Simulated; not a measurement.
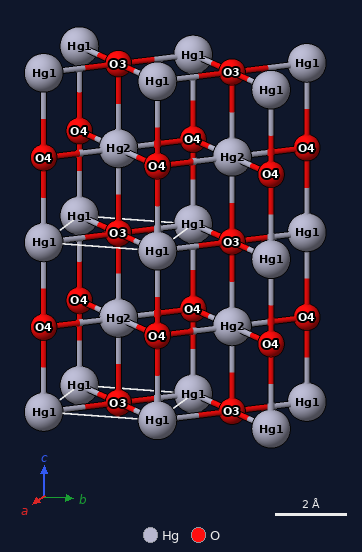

This is a crystal of HgO (set up in I4/mmm). A ball-and-stick model of the cell of the calculation, repeated 1 × 2 × 2 with one cell outlined, seen slightly off an axis.

These are results of DFT PBEsol, scalar-relativistic, plane waves, PAW, not measurements. Settings: plane-wave cutoff 420 eV; k-point mesh 12 × 12 × 8; occupations gaussian; smearing width 0.1 eV; no spin polarisation.

The variant: Biaxial strain in the a–b plane, +6.0 %, is applied. The c axis and the atoms are relaxed.

Input file:
```yaml
crystal:
  lattice:
    - [3.5824567986, 0.0, 0.0]
    - [0.0, 3.5824567986, 0.0]
    - [0.0, 0.0, 4.7692036311]
  atoms:
    - { symbol: Hg, position: [0.0, 0.0, 0.0] }
    - { symbol: Hg, position: [0.5, 0.5, 0.5] }
    - { symbol: O, position: [0.5, 0.5, 0.0] }
    - { symbol: O, position: [0.0, 0.0, 0.5] }
basis:
  ecutwfc: 420
kpoints:
  mp_grid: { grid: [12, 12, 8] }
hamiltonian:
  xc: pbesol
scf:
  occupations: { method: gaussian, width: 0.1 }
output:
  forces: true
  stress: true
  eigenvalues: true
relax:
  adjacent_minimum: "off"
  f_tol: 0.008
  max_steps: 40
  cell: { stress_tol: 0.05, fix: [a, b, gamma] }
```

> What is the effect?

The volume changes by +2.3 %, with a = b 3.380 → 3.582 Å (+6.0 %), c 4.947 → 4.506 Å (−8.9 %). No atom moves by more than 0.005 Å relative to the cell. Some distances before and after: Hg–O 2.474 → 2.253 Å, Hg–O 2.390 → 2.533 Å. The space group stays I4/mmm (No. 139). The energy rises by 5.9 meV per atom. Pressure: 0.0 GPa before, −1.0 GPa after. The principal stresses (compression positive) are 0.0 GPa along c and −1.5 GPa across it. Both are metals.

The changed structure in the same view:

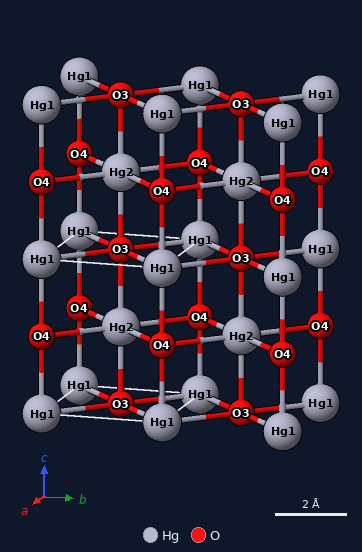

Wall time of the runs with 4 atoms in the input, where recorded: PBEsol single point, 11 s; PBEsol cell relaxation, 47 s. They ran on one thread (processor not recorded). Each time covers all that its run computed. The program was a development build.
